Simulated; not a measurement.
System: substitution (removed Al, added Bi) in AlAs.

The given structure:
```yaml
crystal:
  lattice:
    - [4.04170, 0.00000, 0.00000]
    - [-2.02080, 3.50020, 0.00000]
    - [0.00000, 0.00000, 6.64120]
  atoms:
    - { symbol: Al, position: [0.33333, 0.66667, 0.00070] }
    - { symbol: Al, position: [0.66667, 0.33333, 0.50070] }
    - { symbol: As, position: [0.33333, 0.66667, 0.37530] }
    - { symbol: As, position: [0.66667, 0.33333, 0.87530] }
```

Computed with an electronic-structure code: charge states of a point defect in a periodic supercell, each relaxed, energies over the elements' standard states with the Fermi level at the host's valence band top, point-charge and potential alignment terms added, no band filling term, levels over that top; plane waves with PAW datasets; energies extrapolated to zero smearing. Level: PBE, allowed, no spin-orbit coupling.

- host atoms in supercell: 48
- wave cutoff: 420 eV
- k mesh: 2×2×2
- occupations: Gaussian
- smearing width: 0.01 eV
- k shift: (0.5, 0.5, 0.5) (mesh steps)
- start displacement: 0 Å
- defect kind: substitution
- removed element: Al
- added element: Bi
- defect place: (0.3333, 0.6667, 0.0007) (fraction of the host cell vector)
- host gap: 1.695 eV
- static dielectric xx yy zz: (11.25, 11.25, 12.03)

Predict the formation energy of each charge state against the Fermi level.

The stable charge changes at 0.39 eV (+1/0) above the valence band top. The lowest state is +1 at the valence band top, 0 at mid-gap and 0 at the conduction band bottom, 1.70 eV higher. With the Fermi level at mid-gap the formation energy is 2.2 eV against the elements' standard states.

```tsv
charge	formation energy with the Fermi level at the valence band top (eV)
+2	1.82
+1	1.77
0	2.16
```

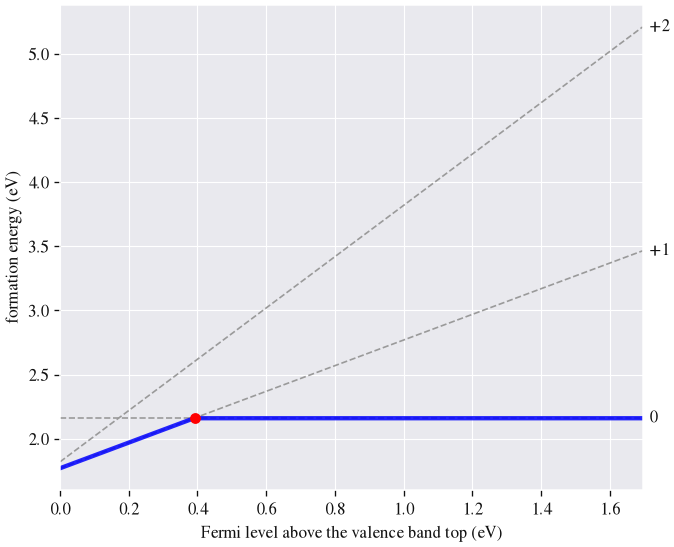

The thick line follows the lowest charge state; the axis spans the host's computed gap.

Keep in mind: a crossing between the sampled k points may be missed; charged cell in a neutralising background; coarse k mesh; fractional moment from partly filled bands; narrow smearing for a metal; small supercell; symmetry that the supercell leaves at the site kept.

Wall-clock times with 48 atoms in the input: PBE single point, 35 s; PBE relaxation (3 runs), 2.8 to 6.6 min each. They ran on 4 threads of Arm Neoverse V1. Launch command: `dft run input.yaml --threads 4 --pin off --max-ram 6144MiB --backend cpu --events-out ev --progress --plain --runs-dir out`. Each time covers all that its run computed. The machines were shared with other jobs. The program was a development build.
